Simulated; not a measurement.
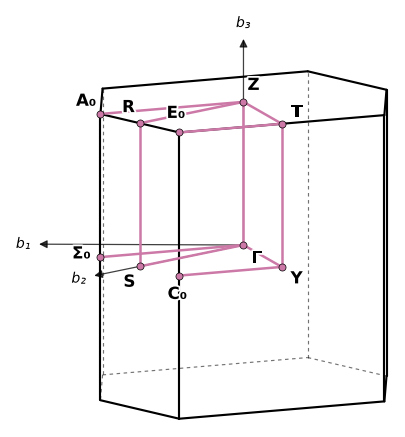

Crystal: YSi, the geometry relaxed with DFT r2SCAN, scalar-relativistic, plane waves, PAW. The figure shows the first Brillouin zone with its special points and a band path. All values are computed from the atomic coordinates in the standard setting (tolerance 0.002 Å).

Labels and path follow the convention of Hinuma et al. (2017), as computed by seekpath; the arrows show the directions of the reciprocal primitive vectors b₁, b₂, b₃.

Q: Which Bravais lattice has this zone?

A: A base-centred orthorhombic lattice (oC; extended symbol oC1). The zone is a hexagonal prism in its combinatorial type: 8 faces (6 with 4 edges, 2 with 6 edges), 18 edges, 12 vertices.

Q: In which order does the conventional band path visit the special points?

A: Γ–Y–C₀ | Σ₀–Γ–Z–A₀ | E₀–T–Y | Γ–S–R–Z–T

A run of the r2SCAN cell relaxation behind this (4 atoms in its input) took 4 min of wall time on one thread of Intel Xeon Platinum 8375C (Ice Lake). The host was shared with other jobs. The program was a development build.
